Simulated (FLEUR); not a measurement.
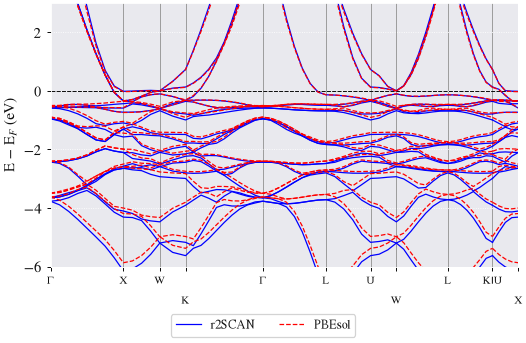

Band structures of Ni$_{3}$Al, space group Fm-3m (No. 225), 4 atoms in the primitive cell (cubic a = 5.604 Å), by two methods on the same cell. Each is counted from its own Fermi level.

**How do the methods compare?**

Both give a metal. Levels within 1 eV of the Fermi level in either run differ by 0.03 eV on average and by 0.10 eV at most (between X and W). Filled levels 1 to 5 eV under it lie 0.09 eV deeper on average in r2SCAN than in PBEsol.

Settings. r2SCAN: all-electron, collinear spin, ferromagnetic start that ends with little or no moment, no spin-orbit coupling, 8×8×8 k mesh, Fermi-Dirac smearing of 0.05 eV (FLEUR). PBEsol: all-electron, collinear spin, ferromagnetic start that ends with little or no moment, no spin-orbit coupling, 8×8×8 k mesh, Fermi-Dirac smearing of 0.05 eV (FLEUR MaX-R8.1 (later development tree)).

Bands are joined in order of energy. The k mesh is thin for a metal, so its Fermi level is uncertain. The cell comes from a database of computed structures, and whether it is the stable form of this composition wasn't checked. r2SCAN: the meta-GGA is that of a development version, with a GGA for the radial functions and cores and without core tails.

Wall-clock times with 4 atoms in the input: PBEsol band structure, 6.8 min on one thread of Arm Neoverse V2; r2SCAN band structure, 12 min on one thread of Arm Neoverse V1. Launch command: `inpgen -f crystal.txt -profile fastHighL; fleur_MPI; fleur_MPI (bands)`. Each time covers all that its run computed. The hosts were shared, so the times are rough.
